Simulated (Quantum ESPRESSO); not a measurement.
System: In (space group P6_3/mmc).

Method: plane-wave DFT, no spin polarisation; energies at scaled volumes of the given cell, shape and fractions fixed, counted from the fit's minimum, third-order Birch-Murnaghan fit (Quantum ESPRESSO 7.5). All runs: no spin polarisation.

```csv
setting,value
occupations,Fermi–Dirac
smearing width,0.05 eV
```

Settings that differ: r2SCAN: density cutoff 3810 eV, wave cutoff 952 eV, k mesh 7×7×4, potentials SG15-PBE-1.2; PBEsol: density cutoff 6100 eV, wave cutoff 762 eV, k mesh 9×9×5, potentials GBRV-1.5-PBEsol.

Predict the energy against volume, with one curve for each functional. The cases: r2SCAN; PBEsol.

The fitted equilibrium volumes, smallest first, are r2SCAN 25.548, PBEsol 25.647 Å³/atom. The fitted bulk moduli, smallest first, are r2SCAN 38.9, PBEsol 44.0 GPa.

r2SCAN:
| volume (Å³/atom) | energy (meV/atom) |
| --- | --- |
| 24.95 | 1.80 |
| 25.48 | 0.01 |
| 26.01 | 0.98 |
| 26.54 | 4.36 |
| 27.07 | 9.83 |
| 27.60 | 17.21 |
| 28.13 | 26.30 |

PBEsol:
| volume (Å³/atom) | energy (meV/atom) |
| --- | --- |
| 24.95 | 2.81 |
| 25.48 | 0.16 |
| 26.01 | 0.67 |
| 26.54 | 3.92 |
| 27.07 | 9.48 |
| 27.60 | 17.01 |
| 28.13 | 26.21 |

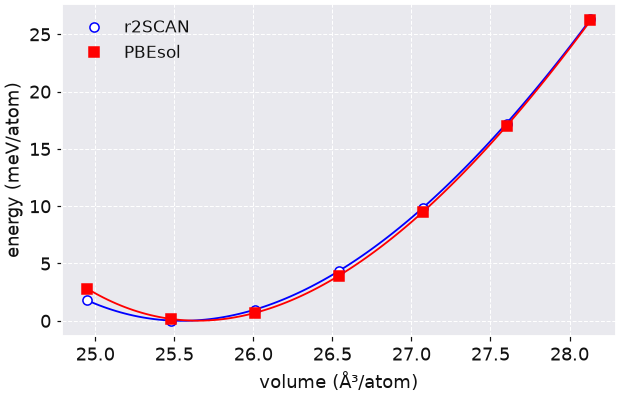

Keep in mind: coarse mesh (r2SCAN); potentials made for another functional (r2SCAN); the atomic fractions, and in a volume scan the shape, are frozen while scaling, which makes layered, chain and framework solids too stiff.

Wall-clock times with 2 atoms in the input: PBEsol single point (7 runs), 6.6 to 10 s each; PBEsol equation of state, 58 s; r2SCAN single point (7 runs), 58 to 64 s each; r2SCAN equation of state, 7.1 min. They ran on 2 MPI ranks of AMD EPYC 9R45 (Zen 5). Launch command: `OMP_NUM_THREADS=1 mpirun -n 2 pw.x -nk 2 -in pw.in > pw.out`. This isn't a like-for-like benchmark. The hosts were shared with other jobs.
